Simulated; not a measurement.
**K$_{2}$Sn$_{2}$O$_{3}$: densities and their changes**

Space group R-3m; not relaxed (largest force 0.9 eV/Å); the calculation finds a residual pressure of about 3 GPa at this fixed cell.

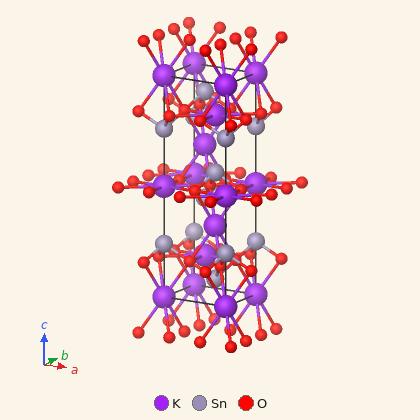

The conventional cell.

Input file:

```
crystal:
  lattice:
    - [3.0005, 1.7323394827, 4.7756666667]
    - [-3.0005, 1.7323394827, 4.7756666667]
    - [0.0, -3.4646789654, 4.7756666667]
  atoms:
    - { symbol: K, position: [0.0, 0.0, 0.0] }
    - { symbol: K, position: [0.5, 0.5, 0.5] }
    - { symbol: Sn, position: [0.24013, 0.24013, 0.24013] }
    - { symbol: Sn, position: [0.75987, 0.75987, 0.75987] }
    - { symbol: O, position: [0.0, 0.0, 0.5] }
    - { symbol: O, position: [0.5, 0.0, 0.0] }
    - { symbol: O, position: [0.0, 0.5, 0.0] }
basis:
  ecutwfc: 420
  fft_grid_basis: typed
kpoints:
  mp_grid: { grid: [6, 6, 6] }
hamiltonian:
  xc: pbe
  pseudopotentials: { kind: paw }
scf:
  occupations: { method: gaussian, width: 0.05 }
output:
  forces: true
  stress: true
  eigenvalues: true
  bader: true
  write_density: true
  volumetric_format: npy
  elf: true
```

Run with:

```sh
dft run input.yaml --threads 2 --pin off --max-ram 4096MiB --backend cpu --events-out ev --progress --plain --runs-dir out
```

The picture shows the conventional cell (a = 6.00 Å, b = 6.00 Å, c = 14.33 Å, α = 90.00°, β = 90.00°, γ = 120.00°).

Computed with DFT PBE, scalar-relativistic, plane waves, PAW.

Core electrons are frozen (PAW), so the maps are meaningful between the atoms, not at the nuclei.

### 1. Bonding charge

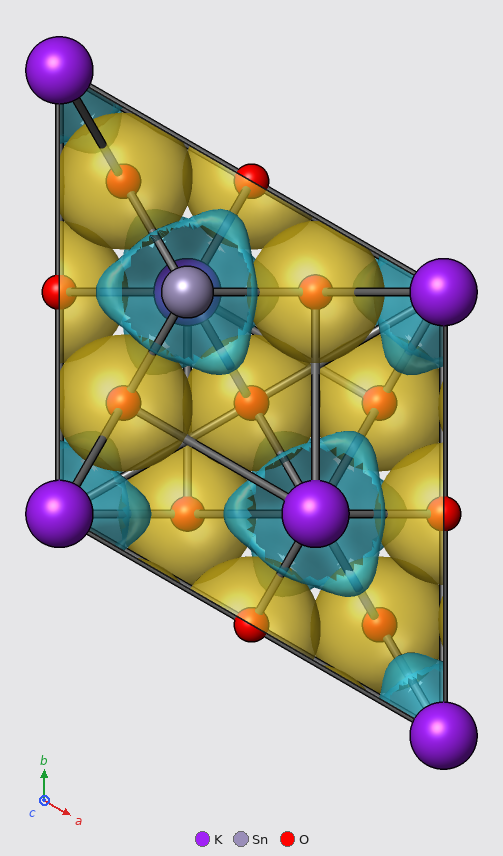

Bonding charge density, ρ(crystal) − Σ ρ(neutral atoms): yellow surfaces at +0.06 and cyan ones at −0.06 e/Å³, in the conventional cell seen along the c axis (the regions close to the nuclei are left out). Cores are masked to 1.0 Å (K), 0.9 Å (Sn) and 0.6 Å (O).

What does the deformation density say about the bonding?

O–Sn (2.03 Å): Δρ is +0.009 e/Å³ at the midpoint (close to a masked core, so read it with care). K–O (2.95 Å): Δρ is about zero at the midpoint, so little or no bond charge builds up halfway. K–Sn (3.44 Å): Δρ is −0.03 e/Å³ at the midpoint. Over the whole cell, outside the masked cores, the largest gain lies at the edge of the masked core of O, and the largest loss lies at the edge of the masked core of Sn. In all about 0.26 e an atom is rearranged against the free atoms. Bader charges: K +0.81, Sn +1.19 and O −1.33 e.

### 2. States by energy

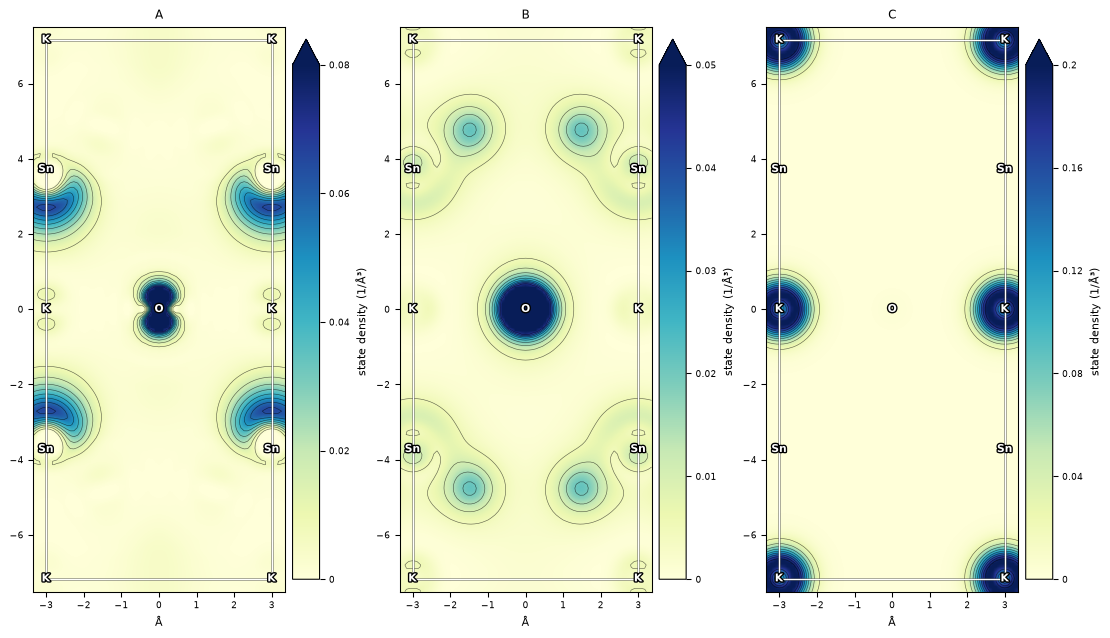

K$_{2}$Sn$_{2}$O$_{3}$: densities of the states in three energy windows, on the (100) plane of the conventional cell.

The windows, about the valence-band maximum, are −14.07 to −13.70 eV, −6.3 to −3.1 eV and −0.6 to 0.0 eV. Which panel shows which?

Panel A: −0.6 to 0.0 eV, the top of the valence band, mainly Sn 5p (40 %), O 2p (30 %) and Sn 5s (25 %).
Panel B: −6.3 to −3.1 eV, the middle third of the upper valence band, mainly O 2p (75 %) and Sn 5p (15 %).
Panel C: −14.07 to −13.70 eV, a separate group of bands (semicore or deep states), mainly K 3p (over 95 %).
The characters are Löwdin shares on a minimal set of atomic orbitals.

### 3. Moving an atom

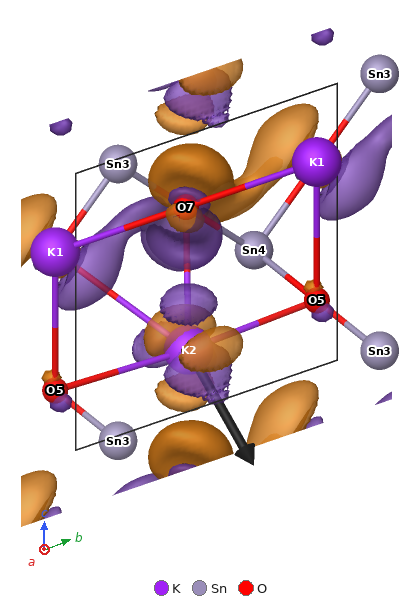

*K2 was moved by 0.10 Å along [1 1 −2] in the axes of the cell drawn (arrow, not to scale). Change of the density less the rigid motion of the neutral atom's own density: orange surfaces at +0.0008 and purple ones at −0.0008 e/Å³, in the cell of the calculation (origin moved) seen along the a axis.*

Not relaxed before the move (largest force component 0.9 eV/Å).

How do the electrons respond beyond following the atom?

About 0.02 e is rearranged in the cell. Outside the cores the largest gain, 0.003 e/Å³, lies 0.8 Å from an oxygen nucleus, and the largest loss lies there too, on other sides.

What restoring force does the calculation give for this move?

The force on it changes by 0.19 eV/Å along the move, against it: a stiffness of about 1.9 eV/Å² for this sublattice shift.

### 4. Change of volume

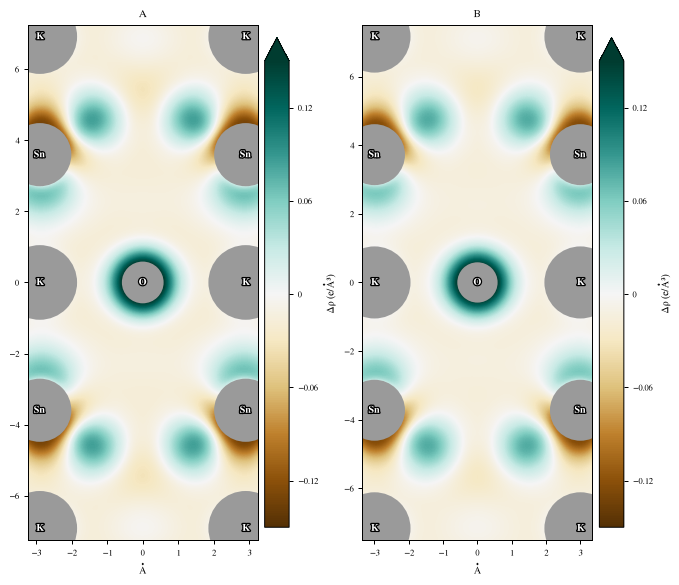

K$_{2}$Sn$_{2}$O$_{3}$: deformation density on the (100) plane of the conventional cell at two volumes, with the same fractional coordinates and one colour scale. Grey discs cover the cores. Panel A has 90 % of the volume of panel B.

What changes between the database cell and the scaled one?

From B to A, K–O goes from 2.95 to 2.85 Å, and Δρ at its midpoint stays at about zero.
- The pressure is 3 GPa in B and 12 GPa in A.
- Bader charges in B: K +0.81, Sn +1.19 and O −1.33 e; in A: K +0.79, Sn +1.22 and O −1.34 e.
- The rearranged charge is 0.26 e an atom in B and 0.26 e in A.
- The scaled cell isn't relaxed: forces reach 3.1 eV/Å.

### 5. Doping

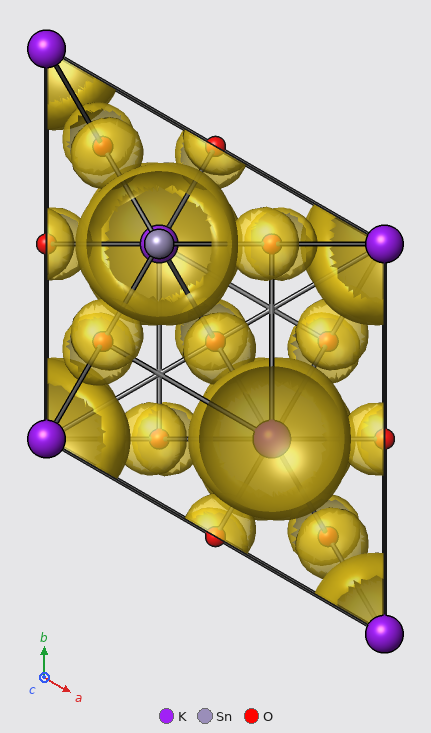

Where the hole sits when 0.5 electron is taken from the 7-atom cell of the calculation (uniform compensating background, atoms fixed); the change of density for each carrier, counted positive where the carrier is: yellow surfaces at +0.015, none at −0.015 1/Å³, in the conventional cell seen along the c axis (the regions close to the nuclei are left out). Cores are masked to 1.0 Å (K), 0.9 Å (Sn) and 0.6 Å (O).

Describe the change of density.

Summed over atomic cells sized by the Bader volumes, the hole divides as Sn about 55 %, O about 25 % and K about 15 %; the most favoured element is Sn, which fills 40 % of the volume. Over the whole cell, outside the cores, it is densest at the edge of the masked core of O. The counter-flow of charge adds up to under 0.1 e for each carrier. These are shares of the net change, screening included; the states that take the carrier can be more concentrated. This is very heavy doping, far beyond the dilute limit.

### 6. Putting it together

The hole favours Sn (55 % of it on 40 % of the volume), in line with the top of the valence band, which is mainly Sn 5p. A carrier enters the states at the band edge, and screening then spreads part of it over the cell. The two pressures give a mean stiffness −ΔP/Δln V of about 85 GPa over this range, with the atoms held at their fractional positions.

Run times: 56 s (base cell), 11 s (state densities), 82 s (moved atom), 61 s (scaled cell) and 55 s (hole), on 2 threads of Arm Neoverse N1 (shared host).
